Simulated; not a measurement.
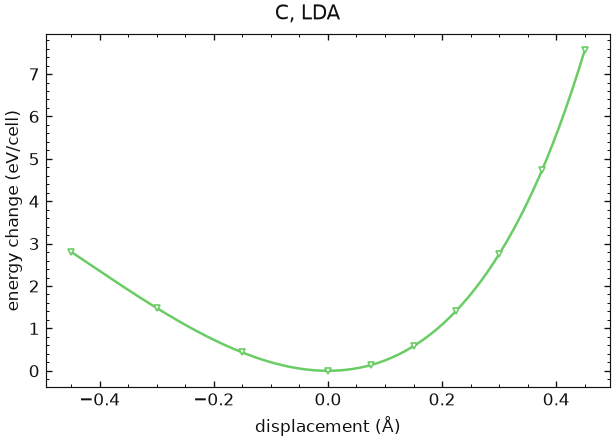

The picture above shows the energy change against displacement for C, space group Cmmm (No. 65).

Structure:
```
CELL_PARAMETERS angstrom
2.10327 -4.33371 0.00000
2.10327 4.33371 0.00000
0.00000 0.00000 2.48566
ATOMIC_POSITIONS crystal
C 0.64829 0.98159 0.00000
C 0.35171 0.01841 0.00000
C 0.01841 0.35171 0.00000
C 0.98159 0.64829 0.00000
C 0.40455 0.22608 0.50000
C 0.59545 0.77392 0.50000
C 0.77392 0.59545 0.50000
C 0.22608 0.40455 0.50000
```

Method: one atom of a crystal moved along a line, all else fixed, by plane-wave density functional theory with PAW datasets, free energies less that of the undisturbed cell, pressure positive in compression; scalar-relativistic. Level: LDA, no spin polarisation.

wave cutoff 420 eV; k mesh 6×6×10; occupations Gaussian; smearing width 0.05 eV; k shift (0, 0, 0) (mesh steps); start relaxed; moved atom 5; direction (−0.3617, −0.4429, −0.8204) (Cartesian unit vector).

From this curve and the settings, what does the calculation give for the force along the direction (sum over moved atoms), pressure and gap on the k mesh at the same points?

The force along the direction (sum over moved atoms) falls from 9.0 eV/Å at displacement −0.450 Å to −44.8 eV/Å at 0.450 Å, and changes sign near 0.00 Å. The pressure goes from 13.5 GPa at displacement −0.450 Å to 41.0 GPa at 0.450 Å, not monotonically, with a low of 0.0 GPa at 0.000 Å. The gap on the k mesh is zero at displacement −0.450 Å and 0.450 Å and open elsewhere, at most 3.061 eV at 0.000 Å.

```
displacement (Å)  force along the direction (sum over moved atoms) (eV/Å)  pressure (GPa)  gap on the k mesh (eV)
          -0.450                                                      9.0            13.5                   0.000
          -0.300                                                      8.3             7.9                   0.968
          -0.150                                                      5.3             2.6                   2.230
           0.000                                                      0.0             0.0                   3.061
           0.075                                                     -3.7             0.5                   2.980
           0.150                                                     -8.4             2.7                   2.814
           0.225                                                    -14.2             7.1                   2.581
           0.300                                                    -21.7            14.4                   1.821
           0.375                                                    -31.5            25.4                   0.792
           0.450                                                    -44.8            41.0                   0.000
```

Keep in mind: gap closes along the scan on a mesh chosen for the insulator.

Time and hardware: 10 of the runs behind this (LDA single point; inputs of 8 atoms) needed 7.6 to 34 s of wall time each (median 22 s), on 2 threads of Intel Xeon at 2.5 GHz (Skylake/Cascade Lake). Launch command: `dft run input.yaml --threads 2 --pin off --max-ram 5120MiB --backend cpu --events-out ev --progress --plain --runs-dir out`. The hosts were shared, and the program was a development build.
